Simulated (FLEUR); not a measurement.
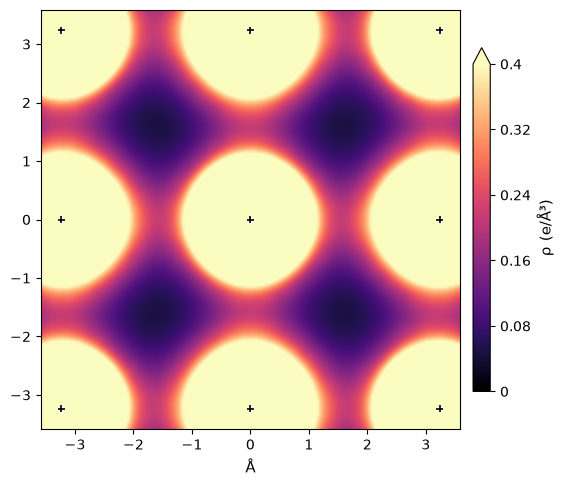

The total electron density on a plane through atoms (crosses mark nuclei in the plane).

The calculation used FLEUR MaX-R8.1 (patched build s14), Kohn-Sham DFT of a periodic cell, PBE, all-electron.

Candidates:
A. Fe, a = 2.43 Å, b = 2.43 Å, c = 3.84 Å, α = 90.00°, β = 90.00°, γ = 120.00°. Space group P6₃/mmc; a structure from a database of computed crystals, not necessarily the ambient phase; spin-polarised.
B. CaF₂, a = 5.46 Å, b = 5.46 Å, c = 5.46 Å, α = 90.00°, β = 90.00°, γ = 90.00°. Space group Fm-3m.
C. BiTe, a = 6.47 Å, b = 6.47 Å, c = 6.47 Å, α = 90.00°, β = 90.00°, γ = 90.00°. Space group Fm-3m.

Q: Which candidate gave the map?

A: Candidate C: BiTe on the (100) plane of the conventional cell, which holds Bi and Te. Bi–Te (3.23 Å): ρ at the midpoint is about 0.22 e/Å³.

Run times: 3 timed runs behind this (PBE single point; inputs of 2 to 3 atoms) took 14 s to 3.4 min of wall time each, on 1 to 2 threads of Arm Neoverse V2 or Intel Xeon 6975P-C (Granite Rapids). The hosts were shared with other jobs.
